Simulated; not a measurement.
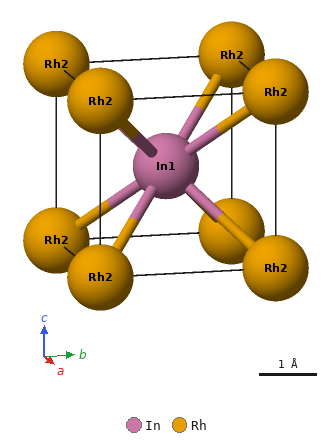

Fig. 1: The structure as given in the input (ball-and-stick view of the cell of the calculation, seen slightly off an axis; atoms are numbered from 1 in the order of the input). An atom can appear more than once, as a periodic image. Near neighbours in the periodic cell (some may lie outside the picture): In has 8 Rh at 2.78 Å; Rh has 8 In at 2.78 Å.

**Run report: InRh, phonon calculation (part 1 of 2)**

The run: phonon calculation of InRh (2 atoms in the cell). Method and program: DFT, PBEsol, PAW with the program's default frozen-core files, scalar-relativistic; harmonic phonons by finite displacements, no spin polarisation.

The structure derives from an entry of the Crystallography Open Database. It belongs to a series of runs on one base structure; here: volume scaled by 1.015, PAW files. Figures and captions count atoms from 1; the log counts them from 0 in places.

Input file
```yaml
crystal:
  lattice:
    - [3.20506611872, 0.0, 0.0]
    - [0.0, 3.20506611872, 0.0]
    - [0.0, 0.0, 3.20506611872]
  atoms:
    - { symbol: In, position: [0.5, 0.5, 0.5] }
    - { symbol: Rh, position: [0.0, 0.0, 0.0] }
kpoints:
  mp_grid: { grid: [12, 12, 12] }
scf:
  occupations: { method: fermi_dirac, width: 0.05 }
hamiltonian:
  xc: pbesol
  pseudopotentials: { kind: paw }
phonons:
  qmesh: [2, 2, 2]
  qpath:
    path:
      - [0.0, 0.0, 0.0]
      - [0.0, 0.5, 0.0]
      - [0.5, 0.5, 0.0]
      - [0.0, 0.0, 0.0]
      - [0.5, 0.5, 0.5]
      - [0.0, 0.5, 0.0]
      - [0.5, 0.5, 0.5]
      - [0.5, 0.5, 0.0]
    npoints: 6
  temperatures: { t_min: 0, t_max: 1000, t_step: 100 }
```

Run as:
```bash
dft run input.yaml --threads 1 --pin off --max-ram 3072MiB --backend cpu --events-out ev --progress --plain --runs-dir out
```

What the program printed
```
Engine: dft, aarch64-unknown-linux-gnu
Pseudopotentials: kind: paw
Pseudopotential: In, paw, valence charge 13, recommended cutoff 420 eV (normal), In.paw
Pseudopotential: Rh, paw, valence charge 17, recommended cutoff 420 eV (normal), Rh.paw
Functional definition: PBEsol
  exchange = pbesol_x
  correlation = pbesol_c
Crystal: 4 atoms, lattice volume = 65.848 Å³
Basis set: ecut = 420 eV, 1261 PW (Γ), exchange–correlation on 48×48×90 points (8 copies of the dense FFT grid, shifted against one another)
Bands: 36, of which v1, the nominal top of the filled ones, is band 30 counted from 1 (29 counted from 0)
Symmetry: 32 space group operations
k-points: 112 of 864
Non-local potential: In, projectors of the file, l = 0: 2, l = 1: 2, l = 2: 2, l = 3: 2
Non-local potential: Rh, projectors of the file, l = 0: 3, l = 1: 2, l = 2: 2, l = 3: 1
PAW form: soft (Blöchl's): semilocal exchange-correlation on the pseudo side does not see the compensation charge
PAW frozen core: In, regenerated for the run's functional, and the local potential with it (the file was generated under x = pbe(κ = 0.804, μ = 0.2195149727645171), c = pbe(β = 0.06672455060314922))
PAW frozen core: Rh, regenerated for the run's functional, and the local potential with it (the file was generated under x = pbe(κ = 0.804, μ = 0.2195149727645171), c = pbe(β = 0.06672455060314922))
PAW one-centre angular grid: In, 590 points (default); XC on 64 Gauss nodes
PAW one-centre angular grid: Rh, 590 points (default); XC on 64 Gauss nodes
Initial density: handed on by an earlier stage of this run
Initial wavefunctions: those handed on with the density
Functional: x = pbesol(κ = 0.804, μ = 0.12345679012345678), c = pbesol(β = 0.046)
SCF iter   1: F=—  HF=-23730.032167 eV  |F-HF|=—  |Δ(HF+E_count)|=         —  Δρ=3.74e-8  dr2=1.66e-13  ethr=1.04e-12  ⟨swp⟩=4.8  Hψ=12846  notcnv=0
preconditioner: auto → Kerker (q_TF=auto, 2.686 Å⁻¹)  [metal: Δε(μ)=0.040 eV  Ē_g=12.293 eV  σ=0.050 eV  W_gap=0.19  n_scr=16 (ndim 8)  ℏωp=30.4 eV  f_vac=0.000  D(μ)=2.69/eV (n_scr^D=16)]
SCF iter   2: F=-23730.032167 eV  HF=-23730.032167 eV  |F-HF|=0.00e0  |Δ(HF+E_count)|=    0.00e0  Δρ=2.08e-8  dr2=5.92e-14  ethr=1.00e-12  ⟨swp⟩=2.2  Hψ=7810  notcnv=0
SCF 1 converged in 2 iterations: F = -23730.032167 eV  dr2 = 5.92e-14
  greatest PAW one-centre occupation: 1.000 electrons in one spin orbital (limit 2), on the Rh atom at site 3 (counted from 0), in its partial waves of l = 0
Crystal: 2 atoms, lattice volume = 32.924 Å³
Basis set: ecut = 420 eV, 619 PW (Γ), exchange–correlation on 48×48×48 points (8 copies of the dense FFT grid, shifted against one another)
Bands: 19, of which v1, the nominal top of the filled ones, is band 15 counted from 1 (14 counted from 0)
Symmetry: 48 space group operations
k-points: 84 of 1728
Initial density: read from a saved state, or passed on in memory by an earlier SCF of this step, an earlier step, the calling program or the single point that the run made first
Initial wavefunctions: pseudopotential atomic-orbital guess
iter 1 solved again at ethr=6.77e-9 eV; its pass at ethr=3.10e-3 eV (dr2=2.03e-6 eV) is discarded
SCF iter   1: F=—  HF=-11865.016089 eV  |F-HF|=—  |Δ(HF+E_count)|=         —  Δρ=1.91e-7  dr2=3.58e-12  ethr=6.77e-9  ⟨swp⟩=4.0  Hψ=12280  notcnv=0
eigensolver tolerance schedule: the retry pair's looser diagonalisation over-reported the residual by 567716.62 of it (diagonalisation noise at an unbounded share of the residual, at the tolerance the schedule requests for it); recorded, not acted on — ethr = c·dr2/N_el stays at c = 1.0e-1
preconditioner: auto → none  [metal: Δε(μ)=0.040 eV  Ē_g=13.590 eV  σ=0.050 eV  W_gap=0.19  n_scr=6 (ndim 8)  ℏωp=30.4 eV  f_vac=0.000  D(μ)=1.34/eV (n_scr^D=6)]
iter 2 did not close the SCF: its close was put off for the readings that it lacked (scf_convergence_deferred on its scf_iter line)
SCF iter   2: F=-11865.016083 eV  HF=-11865.016083 eV  |F-HF|=0.00e0  |Δ(HF+E_count)|=   5.34e-6  Δρ=1.01e-7  dr2=1.13e-12  ethr=1.00e-12  ⟨swp⟩=2.8  Hψ=3109  notcnv=0
iter 3 did not close the SCF: its close was put off for the readings that it lacked (scf_convergence_deferred on its scf_iter line)
SCF iter   3: F=-11865.016083 eV  HF=-11865.016083 eV  |F-HF|=3.64e-12  |Δ(HF+E_count)|=    0.00e0  Δρ=6.82e-8  dr2=4.30e-13  ethr=1.00e-12  ⟨swp⟩=1.0  Hψ=1596  notcnv=0
iter 4 did not close the SCF: its close was put off for the readings that it lacked (scf_convergence_deferred on its scf_iter line)
SCF iter   4: F=-11865.016083 eV  HF=-11865.016083 eV  |F-HF|=1.82e-12  |Δ(HF+E_count)|=    0.00e0  Δρ=4.16e-8  dr2=1.52e-13  ethr=1.00e-12  ⟨swp⟩=1.0  Hψ=1596  notcnv=0
iter 5 did not close the SCF: its close was put off for the readings that it lacked (scf_convergence_deferred on its scf_iter line)
SCF iter   5: F=-11865.016083 eV  HF=-11865.016083 eV  |F-HF|=1.82e-12  |Δ(HF+E_count)|=  3.64e-12  Δρ=1.37e-8  dr2=1.71e-14  ethr=1.00e-12  ⟨swp⟩=1.0  Hψ=1596  notcnv=0
SCF iter   6: F=-11865.016083 eV  HF=-11865.016083 eV  |F-HF|=3.64e-12  |Δ(HF+E_count)|=    0.00e0  Δρ=9.05e-9  dr2=7.56e-15  ethr=1.00e-12  ⟨swp⟩=1.0  Hψ=3538  notcnv=0
SCF 2 converged in 6 iterations: F = -11865.016083 eV  dr2 = 7.56e-15
  greatest PAW one-centre occupation: 1.000 electrons in one spin orbital (limit 2), on the Rh atom at site 1 (counted from 0), in its partial waves of l = 0
phonons: the bands overlap, so this run is a metal and interpolates without the dipole-dipole term. If the crystal is really an insulator or semiconductor, its LO-TO splitting is missing
Symmetry: 2 space group operations
k-points: 242 of 864 (time reversal used)
iter 1 solved again at ethr=1.87e-7 eV; its pass at ethr=3.10e-3 eV (dr2=1.12e-4 eV) is discarded
SCF iter   1: F=—  HF=-23730.032159 eV  |F-HF|=—  |Δ(HF+E_count)|=         —  Δρ=1.94e-4  dr2=1.04e-5  ethr=1.87e-7  ⟨swp⟩=2.0  Hψ=37031  notcnv=0  defer=169
preconditioner: auto → Kerker (q_TF=auto, 2.686 Å⁻¹)  [metal: Δε(μ)=0.039 eV  Ē_g=12.293 eV  σ=0.050 eV  W_gap=0.19  n_scr=16 (ndim 8)  ℏωp=30.4 eV  f_vac=0.000  D(μ)=2.69/eV (n_scr^D=16)]
SCF iter   2: F=—  HF=-23730.032149 eV  |F-HF|=—  |Δ(HF+E_count)|=   1.02e-5  Δρ=1.08e-4  dr2=3.89e-6  ethr=1.74e-8  ⟨swp⟩=1.7  Hψ=10062  notcnv=0  defer=169
SCF iter   3: F=—  HF=-23730.032148 eV  |F-HF|=—  |Δ(HF+E_count)|=   7.57e-7  Δρ=2.22e-5  dr2=4.26e-7  ethr=6.48e-9  ⟨swp⟩=2.3  Hψ=14119  notcnv=0  defer=169
SCF iter   4: F=—  HF=-23730.032148 eV  |F-HF|=—  |Δ(HF+E_count)|=   8.04e-8  Δρ=5.71e-6  dr2=6.55e-8  ethr=7.11e-10  ⟨swp⟩=2.3  Hψ=12936  notcnv=0  defer=169
SCF iter   5: F=—  HF=-23730.032148 eV  |F-HF|=—  |Δ(HF+E_count)|=   1.15e-8  Δρ=2.81e-6  dr2=1.01e-8  ethr=1.09e-10  ⟨swp⟩=1.7  Hψ=9865  notcnv=0  defer=169
SCF iter   6: F=—  HF=-23730.032148 eV  |F-HF|=—  |Δ(HF+E_count)|=   2.07e-9  Δρ=1.48e-6  dr2=1.50e-9  ethr=1.69e-11  ⟨swp⟩=2.2  Hψ=11554  notcnv=0  defer=169
SCF iter   7: F=—  HF=-23730.032148 eV  |F-HF|=—  |Δ(HF+E_count)|=  2.66e-10  Δρ=2.18e-7  dr2=5.02e-11  ethr=2.50e-12  ⟨swp⟩=2.0  Hψ=11071  notcnv=0  defer=169
SCF iter   8: F=—  HF=-23730.032148 eV  |F-HF|=—  |Δ(HF+E_count)|=  1.82e-11  Δρ=1.23e-7  dr2=6.32e-12  ethr=1.00e-12  ⟨swp⟩=4.6  Hψ=36328  notcnv=0
SCF iter   9: F=-23730.032148 eV  HF=-23730.032148 eV  |F-HF|=3.64e-12  |Δ(HF+E_count)|=    0.00e0  Δρ=1.70e-8  dr2=1.68e-13  ethr=1.00e-12  ⟨swp⟩=5.0  Hψ=33460  notcnv=0
SCF 3 converged in 9 iterations: F = -23730.032148 eV  dr2 = 1.68e-13
Symmetry: 8 space group operations
k-points: 112 of 864 (time reversal used)
iter 1 solved again at ethr=2.01e-7 eV; its pass at ethr=3.10e-3 eV (dr2=1.20e-4 eV) is discarded
SCF iter   1: F=—  HF=-23730.032157 eV  |F-HF|=—  |Δ(HF+E_count)|=         —  Δρ=3.21e-4  dr2=1.48e-4  ethr=2.01e-7  ⟨swp⟩=2.1  Hψ=16219  notcnv=0  defer=72
preconditioner: auto → Kerker (q_TF=auto, 2.686 Å⁻¹)  [metal: Δε(μ)=0.035 eV  Ē_g=12.293 eV  σ=0.050 eV  W_gap=0.17  n_scr=16 (ndim 8)  ℏωp=30.4 eV  f_vac=0.000  D(μ)=2.69/eV (n_scr^D=16)]
SCF iter   2: F=—  HF=-23730.032149 eV  |F-HF|=—  |Δ(HF+E_count)|=   8.36e-6  Δρ=1.44e-4  dr2=4.63e-5  ethr=2.01e-7  ⟨swp⟩=1.0  Hψ=3959  notcnv=0  defer=72
SCF iter   3: F=—  HF=-23730.032138 eV  |F-HF|=—  |Δ(HF+E_count)|=   1.15e-5  Δρ=3.31e-5  dr2=2.97e-6  ethr=7.72e-8  ⟨swp⟩=1.0  Hψ=3959  notcnv=0  defer=72
SCF iter   4: F=—  HF=-23730.032136 eV  |F-HF|=—  |Δ(HF+E_count)|=   1.93e-6  Δρ=7.19e-6  dr2=1.14e-7  ethr=4.94e-9  ⟨swp⟩=1.3  Hψ=4070  notcnv=0  defer=72
SCF iter   5: F=—  HF=-23730.032136 eV  |F-HF|=—  |Δ(HF+E_count)|=   2.09e-8  Δρ=2.44e-6  dr2=8.84e-9  ethr=1.90e-10  ⟨swp⟩=2.1  Hψ=5167  notcnv=0  defer=72
SCF iter   6: F=—  HF=-23730.032136 eV  |F-HF|=—  |Δ(HF+E_count)|=   1.68e-9  Δρ=6.57e-7  dr2=1.73e-10  ethr=1.47e-11  ⟨swp⟩=2.2  Hψ=6008  notcnv=0  defer=72
SCF iter   7: F=—  HF=-23730.032136 eV  |F-HF|=—  |Δ(HF+E_count)|=  1.46e-11  Δρ=2.35e-7  dr2=2.50e-11  ethr=1.00e-12  ⟨swp⟩=1.1  Hψ=4044  notcnv=0  defer=72
SCF iter   8: F=-23730.032136 eV  HF=-23730.032136 eV  |F-HF|=3.64e-12  |Δ(HF+E_count)|=    0.00e0  Δρ=9.02e-8  dr2=2.74e-12  ethr=1.00e-12  ⟨swp⟩=5.0  Hψ=16072  notcnv=0
SCF 4 converged in 8 iterations: F = -23730.032136 eV  dr2 = 2.74e-12
iter 1 solved again at ethr=1.00e-12 eV; its pass at ethr=3.10e-3 eV (dr2=4.19e-10 eV) is discarded
SCF iter   1: F=—  HF=-23730.032143 eV  |F-HF|=—  |Δ(HF+E_count)|=         —  Δρ=1.73e-6  dr2=8.87e-10  ethr=1.00e-12  ⟨swp⟩=3.0  Hψ=19445  notcnv=0  defer=72
preconditioner: auto → Kerker (q_TF=auto, 2.686 Å⁻¹)  [metal: Δε(μ)=0.038 eV  Ē_g=12.293 eV  σ=0.050 eV  W_gap=0.18  n_scr=16 (ndim 8)  ℏωp=30.4 eV  f_vac=0.000  D(μ)=2.69/eV (n_scr^D=16)]
SCF iter   2: F=—  HF=-23730.032136 eV  |F-HF|=—  |Δ(HF+E_count)|=   7.04e-6  Δρ=8.12e-7  dr2=2.11e-10  ethr=1.00e-12  ⟨swp⟩=2.0  Hψ=7381  notcnv=0  defer=72
SCF iter   3: F=—  HF=-23730.032136 eV  |F-HF|=—  |Δ(HF+E_count)|=  5.82e-11  Δρ=1.56e-7  dr2=1.90e-11  ethr=1.00e-12  ⟨swp⟩=1.0  Hψ=3959  notcnv=0  defer=72
iter 4 did not close the SCF: its close was put off for the readings that it lacked (scf_convergence_deferred on its scf_iter line)
SCF iter   4: F=-23730.032136 eV  HF=-23730.032136 eV  |F-HF|=0.00e0  |Δ(HF+E_count)|=  7.28e-12  Δρ=4.09e-8  dr2=3.81e-12  ethr=1.00e-12  ⟨swp⟩=1.0  Hψ=3959  notcnv=0  defer=72
iter 5 did not close the SCF: its close was put off for the readings that it lacked (scf_convergence_deferred on its scf_iter line)
SCF iter   5: F=-23730.032136 eV  HF=-23730.032136 eV  |F-HF|=3.64e-12  |Δ(HF+E_count)|=    0.00e0  Δρ=1.50e-8  dr2=4.86e-13  ethr=1.00e-12  ⟨swp⟩=1.0  Hψ=3959  notcnv=0  defer=72
iter 6 did not close the SCF: its close was put off for the readings that it lacked (scf_convergence_deferred on its scf_iter line)
SCF iter   6: F=-23730.032136 eV  HF=-23730.032136 eV  |F-HF|=3.64e-12  |Δ(HF+E_count)|=  3.64e-12  Δρ=4.39e-9  dr2=2.25e-14  ethr=1.00e-12  ⟨swp⟩=1.0  Hψ=3959  notcnv=0  defer=72
iter 7 did not close the SCF: its close was put off for the readings that it lacked (scf_convergence_deferred on its scf_iter line)
SCF iter   7: F=-23730.032136 eV  HF=-23730.032136 eV  |F-HF|=3.64e-12  |Δ(HF+E_count)|=  3.64e-12  Δρ=1.33e-9  dr2=9.17e-16  ethr=1.00e-12  ⟨swp⟩=1.0  Hψ=3959  notcnv=0  defer=72
SCF iter   8: F=-23730.032136 eV  HF=-23730.032136 eV  |F-HF|=3.64e-12  |Δ(HF+E_count)|=  1.09e-11  Δρ=3.98e-10  dr2=1.43e-16  ethr=1.00e-12  ⟨swp⟩=2.1  Hψ=9608  notcnv=0
SCF 5 converged in 8 iterations: F = -23730.032136 eV  dr2 = 1.43e-16
Symmetry: 4 space group operations
k-points: 172 of 864 (time reversal used)
iter 1 solved again at ethr=4.69e-9 eV; its pass at ethr=3.10e-3 eV (dr2=2.81e-6 eV) is discarded
SCF iter   1: F=—  HF=-23730.032159 eV  |F-HF|=—  |Δ(HF+E_count)|=         —  Δρ=1.56e-4  dr2=9.65e-6  ethr=4.69e-9  ⟨swp⟩=3.0  Hψ=28761  notcnv=0  defer=122
eigensolver tolerance schedule calibrated: the retry pair's looser diagonalisation under-reported the residual by θ = 0.71 (0.12/decade); ethr = c·dr2/N_el runs at the constant in force after the calibration composes with the one it found (an armed cap, an earlier calibration), c = 6.7e-2
SCF iter   2: F=—  HF=-23730.032148 eV  |F-HF|=—  |Δ(HF+E_count)|=   1.02e-5  Δρ=7.39e-5  dr2=2.34e-6  ethr=4.69e-9  ⟨swp⟩=2.0  Hψ=8690  notcnv=0  defer=122
SCF iter   3: F=—  HF=-23730.032148 eV  |F-HF|=—  |Δ(HF+E_count)|=   7.21e-7  Δρ=1.14e-5  dr2=8.07e-8  ethr=2.63e-9  ⟨swp⟩=2.0  Hψ=9803  notcnv=0  defer=122
SCF iter   4: F=—  HF=-23730.032148 eV  |F-HF|=—  |Δ(HF+E_count)|=   6.00e-9  Δρ=2.51e-6  dr2=3.47e-9  ethr=9.07e-11  ⟨swp⟩=2.0  Hψ=9542  notcnv=0  defer=122
SCF iter   5: F=—  HF=-23730.032148 eV  |F-HF|=—  |Δ(HF+E_count)|=  9.20e-10  Δρ=7.95e-7  dr2=2.19e-10  ethr=3.90e-12  ⟨swp⟩=2.1  Hψ=10043  notcnv=0  defer=122
SCF iter   6: F=—  HF=-23730.032148 eV  |F-HF|=—  |Δ(HF+E_count)|=  1.82e-11  Δρ=2.66e-7  dr2=1.48e-11  ethr=1.00e-12  ⟨swp⟩=1.8  Hψ=8089  notcnv=0  defer=122
SCF iter   7: F=-23730.032148 eV  HF=-23730.032148 eV  |F-HF|=3.64e-12  |Δ(HF+E_count)|=  3.64e-12  Δρ=8.31e-8  dr2=2.10e-12  ethr=1.00e-12  ⟨swp⟩=4.8  Hψ=22861  notcnv=0
SCF 6 converged in 7 iterations: F = -23730.032148 eV  dr2 = 2.10e-12
Basis set: ecut = 420 eV, 1275 PW (Γ), FFT grids on a1, a2, a2+a3, exchange–correlation on 48×64×64 points (8 copies of the dense FFT grid, shifted against one another)
SCF iter   1: F=—  HF=-23730.032167 eV  |F-HF|=—  |Δ(HF+E_count)|=         —  Δρ=4.04e-8  dr2=2.15e-13  ethr=1.04e-12  ⟨swp⟩=4.8  Hψ=12901  notcnv=0
preconditioner: auto → Kerker (q_TF=auto, 2.686 Å⁻¹)  [metal: Δε(μ)=0.040 eV  Ē_g=12.242 eV  σ=0.050 eV  W_gap=0.19  n_scr=18 (ndim 8)  ℏωp=30.4 eV  f_vac=0.000  D(μ)=2.69/eV (n_scr^D=18)]
SCF iter   2: F=-23730.032167 eV  HF=-23730.032167 eV  |F-HF|=3.64e-12  |Δ(HF+E_count)|=  3.64e-12  Δρ=2.20e-8  dr2=7.05e-14  ethr=1.00e-12  ⟨swp⟩=2.2  Hψ=7927  notcnv=0
SCF 7 converged in 2 iterations: F = -23730.032167 eV  dr2 = 7.05e-14
k-points: 260 of 864 (time reversal used)
iter 1 solved again at ethr=1.79e-7 eV; its pass at ethr=3.10e-3 eV (dr2=1.08e-4 eV) is discarded
```

Time and hardware: the PBEsol phonon run behind this took 5.3 min of wall time on one thread of Arm Neoverse V2, with a peak memory of 0.75 GiB. The host was shared, and the program was a development build.
